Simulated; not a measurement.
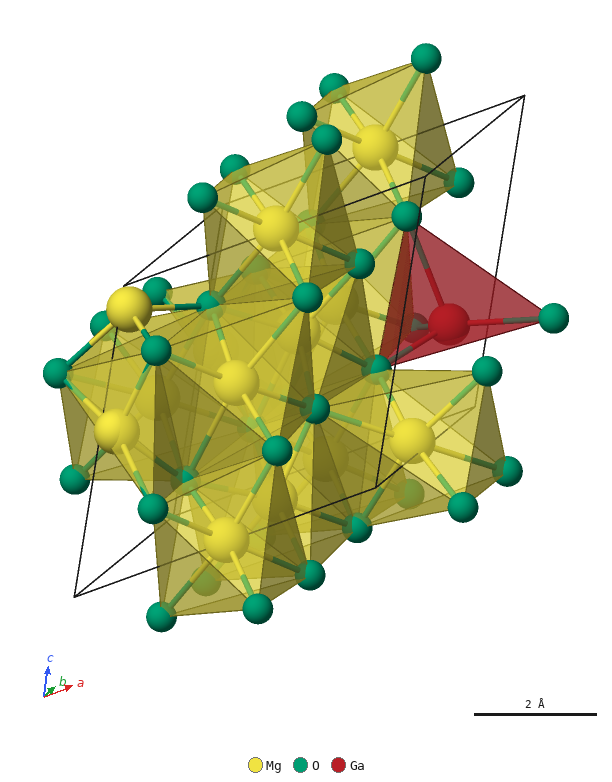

Figure 1. The input geometry (polyhedral view of the cell of the calculation, seen slightly off an axis; polyhedra are completed across the faces of the cell).

Molecular dynamics, with input and output: Mg₈GaO₈ (part 1 of 2)

- system: Mg₈GaO₈ (defect cell, 17 atoms in the cell)
- method: DFT PBE, scalar-relativistic, plane waves, PAW, PAW set soft_1, spin-polarised

The structure derives from an entry of the Crystallography Open Database. It belongs to a series of runs on one base structure; here: dynamics from the last frame of the run before.

What the program printed:
```
Warning: md: disabling space-group detection — thermal motion breaks the input geometry's symmetry, so no spatial operation reduces the k-mesh or symmetrises the density; time reversal is kept, so that k and −k are solved as one point where they differ and the mesh holds both, and exact exchange and, on two spinor components, a DFT+U term hold to it where the run has them: on two components no moment then forms, and a state that bears one, which a typed moment (crystal.atoms[].spin; refused beside efield: under a hybrid functional) reaches, can lie lower, under hf by electronvolts; crystal.symmetry.detect: false (a key that needs symmetry detection or time reversal refuses this as the deck is read) with time_reversal: false beside it drops time reversal too
Engine: dft, x86_64-unknown-linux-gnu
Pseudopotentials: kind: paw
Pseudopotential: Mg, paw, valence charge 10, recommended cutoff 420 eV (normal), [file]
Pseudopotential: O, paw, valence charge 6, recommended cutoff 420 eV (normal), [file]
Pseudopotential: Ga, paw, valence charge 13, recommended cutoff 420 eV (normal), [file]
Functional definition: PBE
  parameter kappa = 0.804
  parameter beta = 0.06672455060314922
  exchange = pbe_x(kappa = kappa, mu = beta*pi^2/3)
  correlation = pbe_c(beta = beta)
Crystal: 17 atoms, lattice volume = 106.739 Å³
Basis set: ecut = 420 eV, 2085 PW (Γ), exchange–correlation on 72×72×72 points (8 copies of the dense FFT grid, shifted against one another)
Bands: 88, of which v1, the nominal top of the filled ones, is band 71 counted from 1 (70 counted from 0)
Symmetry: 1 space group operations
k-points: 8
Non-local potential: Mg, projectors of the file, l = 0: 3, l = 1: 2, l = 2: 1
Non-local potential: O, projectors of the file, l = 0: 2, l = 1: 2, l = 2: 1
Non-local potential: Ga, projectors of the file, l = 0: 2, l = 1: 2, l = 2: 3, l = 3: 1
PAW form: soft (Blöchl's): semilocal exchange-correlation on the pseudo side does not see the compensation charge
PAW one-centre angular grid: Mg, 110 points (default); XC on 64 Gauss nodes
PAW one-centre angular grid: O, 110 points (default); XC on 64 Gauss nodes
PAW one-centre angular grid: Ga, 590 points (default); XC on 64 Gauss nodes
Initial density: superposition of atomic densities (chi_scale 0.1, normalization cell, long waves kept (reshape's long-wave potential 0.06 eV rms))
Starting moments: Σ|m| = 1 μB on 1 of 17 sites
Initial wavefunctions: pseudopotential atomic-orbital guess
Functional: x = pbe(κ = 0.804, μ = 0.2195149727645171), c = pbe(β = 0.06672455060314922)
SCF iter   1: F=—  HF=-23689.416990 eV  |F-HF|=—  |Δ(HF+E_count)|=         —  Δρ=7.61e-2 (↑6.18e-2 ↓7.61e-2)  dr2=1.20e1  dr2_m=1.98e0  M=0.049 μB ∫|m|=0.087 μB  β_m=0.30  ethr=3.10e-3  ⟨swp⟩=6.2  Hψ=5745  notcnv=0  defer=66
preconditioner: auto → Resta (q_TF=auto, 2.858 Å⁻¹)  ε∞=3.5  [insulator: Δε(μ)=0.112 eV  Ē_g=20.079 eV  σ=0.050 eV  W_gap=0.51  n_scr=50 (ndim 8)  ℏωp=31.5 eV  f_vac=0.000  D(μ)=2.98/eV (n_scr^D=14)  ε∞_Penn≈3.5]
spin=Collinear: Resta preconditioning applied to the charge; magnetization (m = ρ↑ − ρ↓) channel mixes plain (no charge-response kernel on spin).
SCF iter   2: F=—  HF=-23687.336868 eV  |F-HF|=—  |Δ(HF+E_count)|=    2.08e0  Δρ=4.92e-2 (↑4.14e-2 ↓4.92e-2)  dr2=4.52e0  dr2_m=9.72e-1  M=0.130 μB ∫|m|=0.142 μB  β_m=0.30  ethr=3.10e-3  ⟨swp⟩=2.4  Hψ=2436  notcnv=0  defer=150
preconditioner: auto → Kerker (q_TF=auto, 2.858 Å⁻¹)  [metal: Δε(μ)=0.024 eV  Ē_g=19.883 eV  σ=0.050 eV  W_gap=0.12  n_scr=50 (ndim 8)  ℏωp=31.5 eV  f_vac=0.000  D(μ)=3.30/eV (n_scr^D=26)]
spin=Collinear: Kerker preconditioning applied to the charge; magnetization (m = ρ↑ − ρ↓) channel mixes plain (no charge-response kernel on spin).
SCF iter   3: F=—  HF=-23686.636432 eV  |F-HF|=—  |Δ(HF+E_count)|=   7.00e-1  Δρ=2.76e-2 (↑2.67e-2 ↓2.76e-2)  dr2=1.15e0  dr2_m=4.83e-1  M=0.146 μB ∫|m|=0.153 μB  β_m=0.30  ethr=3.10e-3  ⟨swp⟩=3.5  Hψ=2341  notcnv=0  defer=150
SCF iter   4: F=—  HF=-23686.596636 eV  |F-HF|=—  |Δ(HF+E_count)|=   3.98e-2  Δρ=1.71e-2 (↑1.66e-2 ↓1.71e-2)  dr2=1.40e-1  dr2_m=2.44e-1  M=0.132 μB ∫|m|=0.137 μB  β_m=0.30  ethr=8.15e-4  ⟨swp⟩=2.8  Hψ=2432  notcnv=0  defer=150
SCF iter   5: F=—  HF=-23686.584212 eV  |F-HF|=—  |Δ(HF+E_count)|=   1.24e-2  Δρ=1.19e-2 (↑1.19e-2 ↓1.16e-2)  dr2=4.10e-2  dr2_m=1.23e-1  M=0.120 μB ∫|m|=0.125 μB  β_m=0.30  ethr=9.95e-5  ⟨swp⟩=2.5  Hψ=2023  notcnv=0  defer=150
SCF iter   6: F=—  HF=-23686.586859 eV  |F-HF|=—  |Δ(HF+E_count)|=   2.65e-3  Δρ=8.59e-3 (↑8.59e-3 ↓7.58e-3)  dr2=9.75e-3  dr2_m=6.17e-2  M=0.118 μB ∫|m|=0.123 μB  β_m=0.30  ethr=2.91e-5  ⟨swp⟩=2.0  Hψ=2468  notcnv=0  defer=150
SCF iter   7: F=—  HF=-23686.589639 eV  |F-HF|=—  |Δ(HF+E_count)|=   2.78e-3  Δρ=5.66e-3 (↑5.65e-3 ↓5.66e-3)  dr2=1.64e-3  dr2_m=3.10e-2  M=0.121 μB ∫|m|=0.125 μB  β_m=0.30  ethr=6.91e-6  ⟨swp⟩=2.0  Hψ=1935  notcnv=0  defer=150
Mixer restart at iter 7: flushing history
spin-set hold released at iteration 7 (site moments contracting): the magnetisation degrees of freedom join the quasi-Newton model from the next iteration; the mixer history was flushed
SCF iter   8: F=—  HF=-23686.591067 eV  |F-HF|=—  |Δ(HF+E_count)|=   1.43e-3  Δρ=4.05e-3 (↑4.05e-3 ↓3.99e-3)  dr2=9.66e-4  dr2_m=1.57e-2  M=0.125 μB ∫|m|=0.129 μB  β_m=0.65  ethr=1.16e-6  ⟨swp⟩=1.6  Hψ=1505  notcnv=0  defer=150
SCF iter   9: F=—  HF=-23686.593660 eV  |F-HF|=—  |Δ(HF+E_count)|=   2.59e-3  Δρ=7.77e-4 (↑6.42e-4 ↓7.77e-4)  dr2=3.78e-4  dr2_m=4.44e-4  M=0.160 μB ∫|m|=0.165 μB  β_m=0.71  ethr=6.85e-7  ⟨swp⟩=2.0  Hψ=2009  notcnv=0  defer=150
SCF iter  10: F=—  HF=-23686.594881 eV  |F-HF|=—  |Δ(HF+E_count)|=   1.22e-3  Δρ=9.99e-4 (↑9.79e-4 ↓9.99e-4)  dr2=1.71e-4  dr2_m=9.35e-4  M=0.197 μB ∫|m|=0.203 μB  β_m=0.86  ethr=2.68e-7  ⟨swp⟩=2.1  Hψ=2105  notcnv=0  defer=150
SCF iter  11: F=—  HF=-23686.598626 eV  |F-HF|=—  |Δ(HF+E_count)|=   3.74e-3  Δρ=1.70e-3 (↑1.70e-3 ↓1.50e-3)  dr2=2.56e-4  dr2_m=2.45e-3  M=0.271 μB ∫|m|=0.278 μB  β_m=0.93  ethr=1.21e-7  ⟨swp⟩=2.4  Hψ=2351  notcnv=0  defer=150  recentre
SCF iter  12: F=—  HF=-23686.598143 eV  |F-HF|=—  |Δ(HF+E_count)|=   4.83e-4  Δρ=1.66e-3 (↑1.66e-3 ↓1.44e-3)  dr2=2.66e-4  dr2_m=2.30e-3  M=0.263 μB ∫|m|=0.270 μB  β_m=0.96  ethr=1.21e-7  ⟨swp⟩=1.6  Hψ=1358  notcnv=0  defer=150
SCF iter  13: F=—  HF=-23686.592844 eV  |F-HF|=—  |Δ(HF+E_count)|=   5.30e-3  Δρ=7.62e-4 (↑7.62e-4 ↓1.60e-4)  dr2=1.31e-3  dr2_m=1.31e-4  M=0.100 μB ∫|m|=0.104 μB  β_m=0.64  ethr=1.21e-7  ⟨swp⟩=3.1  Hψ=2684  notcnv=0  defer=150
SCF iter  14: F=—  HF=-23686.597140 eV  |F-HF|=—  |Δ(HF+E_count)|=   4.30e-3  Δρ=1.59e-3 (↑1.59e-3 ↓1.27e-3)  dr2=3.91e-4  dr2_m=1.94e-3  M=0.242 μB ∫|m|=0.249 μB  β_m=0.96  ethr=1.21e-7  ⟨swp⟩=2.9  Hψ=2612  notcnv=0  defer=150
SCF iter  15: F=—  HF=-23686.592633 eV  |F-HF|=—  |Δ(HF+E_count)|=   4.51e-3  Δρ=4.64e-4 (↑4.64e-4 ↓2.64e-4)  dr2=1.17e-4  dr2_m=1.22e-4  M=0.096 μB ∫|m|=0.100 μB  β_m=0.98  ethr=1.21e-7  ⟨swp⟩=2.9  Hψ=2600  notcnv=0  defer=150
SCF iter  16: F=—  HF=-23686.592235 eV  |F-HF|=—  |Δ(HF+E_count)|=   3.98e-4  Δρ=2.51e-4 (↑2.51e-4 ↓9.77e-5)  dr2=7.35e-5  dr2_m=2.35e-5  M=0.050 μB ∫|m|=0.053 μB  β_m=0.99  ethr=8.32e-8  ⟨swp⟩=2.2  Hψ=2341  notcnv=0  defer=150
SCF iter  17: F=—  HF=-23686.592215 eV  |F-HF|=—  |Δ(HF+E_count)|=   2.03e-5  Δρ=8.68e-5 (↑8.54e-5 ↓8.68e-5)  dr2=8.37e-6  dr2_m=5.40e-6  M=0.023 μB ∫|m|=0.026 μB  β_m=0.99  ethr=5.21e-8  ⟨swp⟩=2.2  Hψ=2379  notcnv=0  defer=150
SCF iter  18: F=—  HF=-23686.592237 eV  |F-HF|=—  |Δ(HF+E_count)|=   2.28e-5  Δρ=6.81e-5 (↑6.81e-5 ↓6.68e-5)  dr2=3.13e-6  dr2_m=3.96e-6  M=0.006 μB ∫|m|=0.020 μB  β_m=1.00  ethr=5.94e-9  ⟨swp⟩=2.4  Hψ=2321  notcnv=0  defer=150
SCF iter  19: F=—  HF=-23686.592270 eV  |F-HF|=—  |Δ(HF+E_count)|=   3.28e-5  Δρ=8.51e-5 (↑7.95e-5 ↓8.51e-5)  dr2=3.94e-6  dr2_m=5.54e-6  M=-0.011 μB ∫|m|=0.014 μB  β_m=1.00  ethr=2.22e-9  ⟨swp⟩=3.1  Hψ=2771  notcnv=0  defer=150
SCF iter  20: F=—  HF=-23686.592253 eV  |F-HF|=—  |Δ(HF+E_count)|=   1.72e-5  Δρ=4.49e-5 (↑4.49e-5 ↓4.27e-5)  dr2=1.80e-6  dr2_m=1.38e-6  M=-0.004 μB ∫|m|=0.008 μB  β_m=1.00  ethr=2.22e-9  ⟨swp⟩=2.2  Hψ=2284  notcnv=0  defer=150
SCF iter  21: F=—  HF=-23686.592248 eV  |F-HF|=—  |Δ(HF+E_count)|=   4.61e-6  Δρ=1.54e-5 (↑1.38e-5 ↓1.54e-5)  dr2=5.74e-7  dr2_m=1.04e-7  M=0.001 μB ∫|m|=0.003 μB  β_m=1.00  ethr=1.28e-9  ⟨swp⟩=2.2  Hψ=2404  notcnv=0  defer=150
SCF iter  22: F=—  HF=-23686.592250 eV  |F-HF|=—  |Δ(HF+E_count)|=   1.82e-6  Δρ=2.19e-5 (↑2.14e-5 ↓2.19e-5)  dr2=8.49e-8  dr2_m=4.27e-7  M=0.006 μB ∫|m|=0.006 μB  β_m=1.00  ethr=7.09e-11  ⟨swp⟩=3.0  Hψ=5547  notcnv=0
SCF iter  23: F=—  HF=-23686.592249 eV  |F-HF|=—  |Δ(HF+E_count)|=   7.81e-7  Δρ=1.51e-5 (↑1.51e-5 ↓1.27e-5)  dr2=3.22e-8  dr2_m=1.83e-7  M=0.004 μB ∫|m|=0.004 μB  β_m=1.00  ethr=6.02e-11  ⟨swp⟩=4.4  Hψ=4368  notcnv=0
SCF iter  24: F=—  HF=-23686.592250 eV  |F-HF|=—  |Δ(HF+E_count)|=   9.35e-7  Δρ=1.91e-5 (↑1.91e-5 ↓1.87e-5)  dr2=5.08e-9  dr2_m=3.49e-7  M=0.004 μB ∫|m|=0.004 μB  β_m=1.00  ethr=2.28e-11  ⟨swp⟩=4.2  Hψ=4331  notcnv=0
iter 25 did not close the SCF: its close was put off for a magnetic moment that had not settled (scf_convergence_deferred on its scf_iter line)
SCF iter  25: F=-23686.592249 eV  HF=-23686.592249 eV  |F-HF|=8.54e-8  |Δ(HF+E_count)|=   1.44e-6  Δρ=7.72e-6 (↑7.72e-6 ↓6.20e-6)  dr2=1.64e-8  dr2_m=4.46e-8  M=0.002 μB ∫|m|=0.002 μB  β_m=1.00  ethr=3.60e-12  ⟨swp⟩=4.2  Hψ=4369  notcnv=0
[...]
WARN: the starting moments were not kept: the SCF closed with an absolute magnetisation of 5.1e-5 μB, where they sum to 1 μB in size (1 site). That is at most 0.1 of that sum. Measured as dr2_m measures the in/out step, that magnetisation stands 6.4e-10 eV from none, at or under the dr2_threshold of 1.0e-7 eV: it is no larger than a step whose dr2_m would equal this threshold. The system may hold no moment; this SCF shows only that its start led to no more than that. To try another start: raise the starting moments (crystal.atoms[].spin, magnetization.per_species, magnetization.initial_magnetization, or on a non-collinear deck that types none of these the spinor_matrix: blocks that start its atoms; where the total moment is fixed, keep their sum and leave initial_magnetization as it is; typed ones take the place of any that the run laid by itself, positive ones on a crystal's lanthanoids without a Hubbard term where scf.initial_density.shell_occupations: [] is typed) or, if the notice of its spin-set hold's release reads "site moments contracting" or "site moments show no strong build", lengthen the hold (scf.mixing.spin_hold: { on: { confirm: 4 } }). Each may lead to a state that holds a moment. A second SCF, from the converged charge density, with the starting moments and any scf.initial_density.shell_occupations laid on it anew, would have followed, and was not run: the deck does not ask for one (magnetization.retry_lost_moments is false, the default). To let it run, set magnetization.retry_lost_moments: true and run the deck again, where that key's refused combinations let it; where memory then withholds it, that run's warning says so.
The SCF converged. Along the directions that its mixing steps explored, a Ritz value of the dielectric operator 1 − χ₀K read negative at each of the last 4 readings (its real part and the size of its imaginary part sum to between -0.45 and -0.41).
  greatest PAW one-centre occupation: 1.004 electrons in one spin orbital (limit 2), on the Mg atom at site 0 (counted from 0), in its partial waves of l = 1
md step     0: t =     0.00 fs  T =   840.0 K  F+E_penalty+E_count = -23686.59224863 eV  E_kin = 1.737254 eV  conserved = -23684.85499424 eV  (27 SCF iters)
Initial density: handed on by an earlier stage of this run
Starting moments: Σ|m| = 1 μB on 1 of 17 sites; this step starts from the density that it was given
Initial wavefunctions: those handed on with the density
preconditioner: auto → Kerker (q_TF=auto, 2.858 Å⁻¹)  [metal: Δε(μ)=0.058 eV  Ē_g=19.610 eV  σ=0.050 eV  W_gap=0.28  n_scr=50 (ndim 8)  ℏωp=31.5 eV  f_vac=0.000  D(μ)=3.89/eV (n_scr^D=26)]
spin=Collinear: Kerker preconditioning applied to the charge; magnetization (m = ρ↑ − ρ↓) channel mixes plain (no charge-response kernel on spin).
the starting moments were not kept: the SCF closed with an absolute magnetisation of 1.2e-5 μB, where they sum to 1 μB in size (1 site). That is at most 0.1 of that sum. Measured as dr2_m measures the in/out step, that magnetisation stands 3.5e-11 eV from none, at or under the dr2_threshold of 1.0e-7 eV: it is no larger than a step whose dr2_m would equal this threshold.
The SCF converged. Along the directions that its mixing steps explored, a Ritz value of the dielectric operator 1 − χ₀K read negative at each of the last 4 readings (its real part and the size of its imaginary part sum to between -0.79 and -0.69).
md step     1: t =     1.00 fs  T =   845.9 K  F+E_penalty+E_count = -23686.60470823 eV  E_kin = 1.749514 eV  conserved = -23684.85519424 eV  (13 SCF iters)
[... from here on the SCF iterations and repeated set-up lines of each step are left out, up to the last step ...]
md step     2: t =     2.00 fs  T =   843.8 K  F+E_penalty+E_count = -23686.60053659 eV  E_kin = 1.745184 eV  conserved = -23684.85534944 eV  (9 SCF iters)
md step     3: t =     3.00 fs  T =   832.6 K  F+E_penalty+E_count = -23686.57732196 eV  E_kin = 1.721911 eV  conserved = -23684.85540478 eV  (13 SCF iters)
md step     4: t =     4.00 fs  T =   811.8 K  F+E_penalty+E_count = -23686.53431439 eV  E_kin = 1.678986 eV  conserved = -23684.85532267 eV  (15 SCF iters)
md step     5: t =     5.00 fs  T =   782.3 K  F+E_penalty+E_count = -23686.47298675 eV  E_kin = 1.617893 eV  conserved = -23684.85509925 eV  (14 SCF iters)
md step     6: t =     6.00 fs  T =   745.8 K  F+E_penalty+E_count = -23686.39712225 eV  E_kin = 1.542391 eV  conserved = -23684.85476991 eV  (9 SCF iters)
md step     7: t =     7.00 fs  T =   705.0 K  F+E_penalty+E_count = -23686.31235558 eV  E_kin = 1.458072 eV  conserved = -23684.85438660 eV  (8 SCF iters)
md step     8: t =     8.00 fs  T =   663.3 K  F+E_penalty+E_count = -23686.22555708 eV  E_kin = 1.371850 eV  conserved = -23684.85391751 eV  (8 SCF iters)
md step     9: t =     9.00 fs  T =   624.7 K  F+E_penalty+E_count = -23686.14488577 eV  E_kin = 1.291891 eV  conserved = -23684.85336129 eV  (16 SCF iters)
md step    10: t =    10.00 fs  T =   593.4 K  F+E_penalty+E_count = -23686.07947838 eV  E_kin = 1.227241 eV  conserved = -23684.85281607 eV  (8 SCF iters)
md step    11: t =    11.00 fs  T =   573.7 K  F+E_penalty+E_count = -23686.03809009 eV  E_kin = 1.186555 eV  conserved = -23684.85238730 eV  (8 SCF iters)
md step    12: t =    12.00 fs  T =   568.9 K  F+E_penalty+E_count = -23686.02754501 eV  E_kin = 1.176579 eV  conserved = -23684.85216088 eV  (8 SCF iters)
md step    13: t =    13.00 fs  T =   580.7 K  F+E_penalty+E_count = -23686.05148361 eV  E_kin = 1.200922 eV  conserved = -23684.85217768 eV  (15 SCF iters)
md step    14: t =    14.00 fs  T =   608.9 K  F+E_penalty+E_count = -23686.10968160 eV  E_kin = 1.259360 eV  conserved = -23684.85244879 eV  (15 SCF iters)
md step    15: t =    15.00 fs  T =   651.6 K  F+E_penalty+E_count = -23686.19782567 eV  E_kin = 1.347608 eV  conserved = -23684.85295840 eV  (16 SCF iters)
md step    16: t =    16.00 fs  T =   704.8 K  F+E_penalty+E_count = -23686.30775996 eV  E_kin = 1.457571 eV  conserved = -23684.85365203 eV  (15 SCF iters)
md step    17: t =    17.00 fs  T =   763.1 K  F+E_penalty+E_count = -23686.42837326 eV  E_kin = 1.578236 eV  conserved = -23684.85442992 eV  (14 SCF iters)
md step    18: t =    18.00 fs  T =   820.7 K  F+E_penalty+E_count = -23686.54719358 eV  E_kin = 1.697252 eV  conserved = -23684.85515963 eV  (15 SCF iters)
md step    19: t =    19.00 fs  T =   871.8 K  F+E_penalty+E_count = -23686.65247482 eV  E_kin = 1.802981 eV  conserved = -23684.85570927 eV  (17 SCF iters)
md step    20: t =    20.00 fs  T =   912.2 K  F+E_penalty+E_count = -23686.73527036 eV  E_kin = 1.886535 eV  conserved = -23684.85598767 eV  (16 SCF iters)
md step    21: t =    21.00 fs  T =   939.6 K  F+E_penalty+E_count = -23686.79089088 eV  E_kin = 1.943217 eV  conserved = -23684.85597153 eV  (9 SCF iters)
md step    22: t =    22.00 fs  T =   954.0 K  F+E_penalty+E_count = -23686.81932663 eV  E_kin = 1.972939 eV  conserved = -23684.85570772 eV  (10 SCF iters)
md step    23: t =    23.00 fs  T =   957.2 K  F+E_penalty+E_count = -23686.82457770 eV  E_kin = 1.979584 eV  conserved = -23684.85529260 eV  (9 SCF iters)
md step    24: t =    24.00 fs  T =   952.3 K  F+E_penalty+E_count = -23686.81318292 eV  E_kin = 1.969566 eV  conserved = -23684.85483971 eV  (10 SCF iters)
md step    25: t =    25.00 fs  T =   942.9 K  F+E_penalty+E_count = -23686.79242861 eV  E_kin = 1.950066 eV  conserved = -23684.85445081 eV  (10 SCF iters)
md step    26: t =    26.00 fs  T =   931.9 K  F+E_penalty+E_count = -23686.76870576 eV  E_kin = 1.927406 eV  conserved = -23684.85419608 eV  (10 SCF iters)
md step    27: t =    27.00 fs  T =   921.5 K  F+E_penalty+E_count = -23686.74635823 eV  E_kin = 1.905910 eV  conserved = -23684.85410140 eV  (10 SCF iters)
md step    28: t =    28.00 fs  T =   912.6 K  F+E_penalty+E_count = -23686.72723107 eV  E_kin = 1.887453 eV  conserved = -23684.85414312 eV  (10 SCF iters)
md step    29: t =    29.00 fs  T =   905.1 K  F+E_penalty+E_count = -23686.71101103 eV  E_kin = 1.871797 eV  conserved = -23684.85425236 eV  (10 SCF iters)
md step    30: t =    30.00 fs  T =   898.2 K  F+E_penalty+E_count = -23686.69628519 eV  E_kin = 1.857628 eV  conserved = -23684.85433382 eV  (10 SCF iters)
md step    31: t =    31.00 fs  T =   891.6 K  F+E_penalty+E_count = -23686.68202016 eV  E_kin = 1.844009 eV  conserved = -23684.85429627 eV  (11 SCF iters)
```

Time and hardware: the PBE dynamics run behind this (17 atoms in its input) took 18 min (wall time) on one thread of Intel Xeon Platinum 8259CL (Skylake/Cascade Lake), with a peak memory of 0.54 GiB. The command was `dft run input.yaml --threads 1 --pin off --max-ram 3072MiB --backend cpu --events-out ev --progress --plain --runs-dir out`. The host was shared, so the time is rough. The program was a development build.
